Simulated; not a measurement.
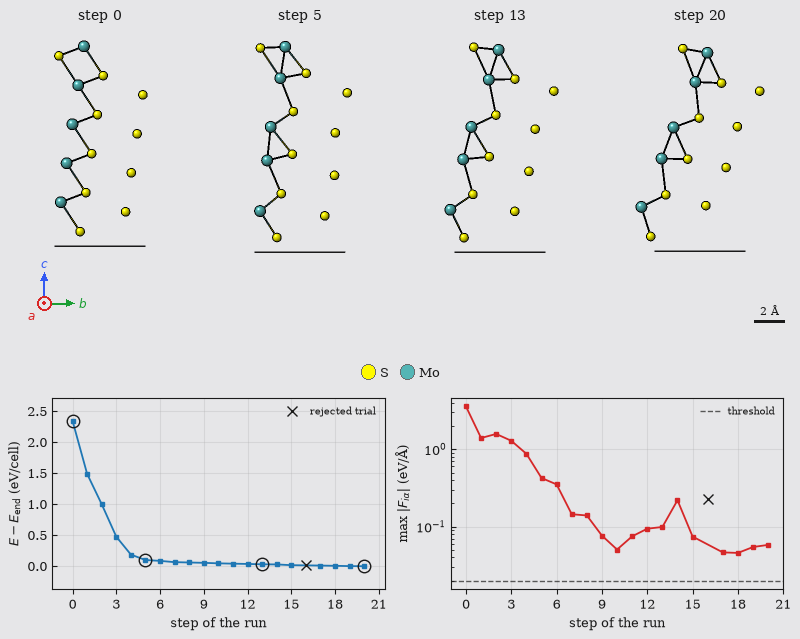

Frames of a relaxation of a slab of composition MoS₂ (cut from the R-3m phase), marked on the history of the run. A ball-and-stick model of the 3 × 1 repeat of the cell, outlined in the plane, without the vacuum, seen along the a axis.

Case: (1 0 1) slab, atoms relaxed. The slab is the (1 0 1) face of MoS2.

All numbers below come from an electronic-structure code, DFT PBEsol, scalar-relativistic, plane waves, PAW.

Input file:
```yaml
crystal:
  lattice:
    - [3.1204068994, 0.0, 0.0]
    - [-1.5602034497, 6.1523258013, 0.0]
    - [0.0, 0.0, 27.7094872525]
  atoms:
    - { symbol: S, position: [0.639433734, 0.2788674681, 0.2706654198] }
    - { symbol: S, position: [0.8927216588, 0.7854433177, 0.319742744] }
    - { symbol: Mo, position: [0.5321553929, 0.0643107858, 0.3434408039] }
    - { symbol: S, position: [0.1715891269, 0.3431782539, 0.3671388639] }
    - { symbol: S, position: [0.4248770517, 0.8497541035, 0.416216188] }
    - { symbol: Mo, position: [0.0643107858, 0.1286215716, 0.439914248] }
    - { symbol: S, position: [0.7037445198, 0.4074890396, 0.4636123079] }
    - { symbol: S, position: [0.9570324446, 0.9140648893, 0.5126896321] }
    - { symbol: Mo, position: [0.5964661787, 0.1929323573, 0.5363876921] }
    - { symbol: S, position: [0.2358999127, 0.4717998254, 0.560085752] }
    - { symbol: S, position: [0.4891878375, 0.978375675, 0.6091630762] }
    - { symbol: Mo, position: [0.1286215716, 0.2572431431, 0.6328611361] }
    - { symbol: S, position: [0.7680553056, 0.5361106112, 0.6565591961] }
    - { symbol: S, position: [0.0213432304, 0.0426864608, 0.7056365202] }
    - { symbol: Mo, position: [0.6607769644, 0.3215539289, 0.7293345802] }
basis:
  ecutwfc: 420
kpoints:
  mp_grid: { grid: [11, 6, 1] }
hamiltonian:
  xc: pbesol
scf:
  occupations: { method: gaussian, width: 0.1 }
output:
  forces: true
  eigenvalues: true
  write_density: true
  write_potential: true
  elf: true
  volumetric_format: npy
relax:
  adjacent_minimum: "off"
  f_tol: 0.02
  max_steps: 60
efield:
  axis: 3
  dipole_correction: true
  ramp_width: 0.04
```

Launched with:
```bash
dft run input.yaml --threads 2 --pin off --max-ram 5120MiB --backend cpu --events-out ev --progress --plain --runs-dir out
```

**Describe the path.**

The run was cut off at its time limit before the relaxation converged, so the last structure is only a point on the way. S1 moves most relative to the structure's centre: 2.04 Å at 81° to the normal (−c side). By element the largest moves are S 2.04 Å, Mo 1.67 Å. The lattice vectors keep their values. Near-neighbour distances that change, for instance: Mo12–Mo15 3.120 → 2.665 Å, Mo6–Mo9 3.120 → 2.770 Å, Mo3–S5 2.410 → 2.725 Å, S1–Mo3 2.410 → 2.127 Å. Among the angles between lasting bonds that change: Mo3–S4–Mo6 80.7° → 105.0°, S4–Mo3–S5 99.3° → 75.5°, S4–Mo3–S5 99.3° → 75.5°. Over 19 accepted moves (20 points after the start) the energy falls by 2.343 eV per cell of the calculation. The largest force component goes from 3.6 to 0.058 eV/Å. The line search rejected the trial step at point 16 of the run, counted from 0. From step 0 to 5: Mo3 moves most (0.61 Å), energy −2.243 eV per cell of the calculation. From step 5 to 13: S and Mo atoms move most (0.94 Å), energy −68.9 meV per cell of the calculation. From step 13 to 20: S1 moves most (0.92 Å), energy −31.2 meV per cell of the calculation.

```json
{"step": "0", "E − E(0), meV/atom": "0.00", "largest force component, eV/Å": "3.5806", "note": ""}
{"step": "1", "E − E(0), meV/atom": "-56.97", "largest force component, eV/Å": "1.4003", "note": ""}
{"step": "2", "E − E(0), meV/atom": "-89.58", "largest force component, eV/Å": "1.5802", "note": ""}
{"step": "3", "E − E(0), meV/atom": "-124.50", "largest force component, eV/Å": "1.2892", "note": ""}
{"step": "4", "E − E(0), meV/atom": "-143.69", "largest force component, eV/Å": "0.8745", "note": ""}
{"step": "5", "E − E(0), meV/atom": "-149.55", "largest force component, eV/Å": "0.4261", "note": ""}
{"step": "6", "E − E(0), meV/atom": "-150.46", "largest force component, eV/Å": "0.3517", "note": ""}
{"step": "7", "E − E(0), meV/atom": "-151.83", "largest force component, eV/Å": "0.1449", "note": ""}
{"step": "8", "E − E(0), meV/atom": "-152.20", "largest force component, eV/Å": "0.1396", "note": ""}
{"step": "9", "E − E(0), meV/atom": "-152.57", "largest force component, eV/Å": "0.0766", "note": ""}
{"step": "10", "E − E(0), meV/atom": "-153.11", "largest force component, eV/Å": "0.0507", "note": ""}
{"step": "11", "E − E(0), meV/atom": "-153.45", "largest force component, eV/Å": "0.0751", "note": ""}
{"step": "12", "E − E(0), meV/atom": "-153.77", "largest force component, eV/Å": "0.0942", "note": ""}
{"step": "13", "E − E(0), meV/atom": "-154.14", "largest force component, eV/Å": "0.0991", "note": ""}
{"step": "14", "E − E(0), meV/atom": "-154.27", "largest force component, eV/Å": "0.2198", "note": ""}
{"step": "15", "E − E(0), meV/atom": "-155.07", "largest force component, eV/Å": "0.0745", "note": ""}
{"step": "16", "E − E(0), meV/atom": "-154.64", "largest force component, eV/Å": "0.2278", "note": "rejected"}
{"step": "17", "E − E(0), meV/atom": "-155.49", "largest force component, eV/Å": "0.0465", "note": ""}
{"step": "18", "E − E(0), meV/atom": "-155.76", "largest force component, eV/Å": "0.0458", "note": ""}
{"step": "19", "E − E(0), meV/atom": "-156.08", "largest force component, eV/Å": "0.0546", "note": ""}
{"step": "20", "E − E(0), meV/atom": "-156.21", "largest force component, eV/Å": "0.0582", "note": ""}
```

Timing: the PBEsol relaxation behind this (15 atoms in its input) was stopped at its time limit after 47 min of wall time on 2 threads of Arm Neoverse V2, with a peak memory of 1.6 GiB. The host was shared, and the program was a development build.
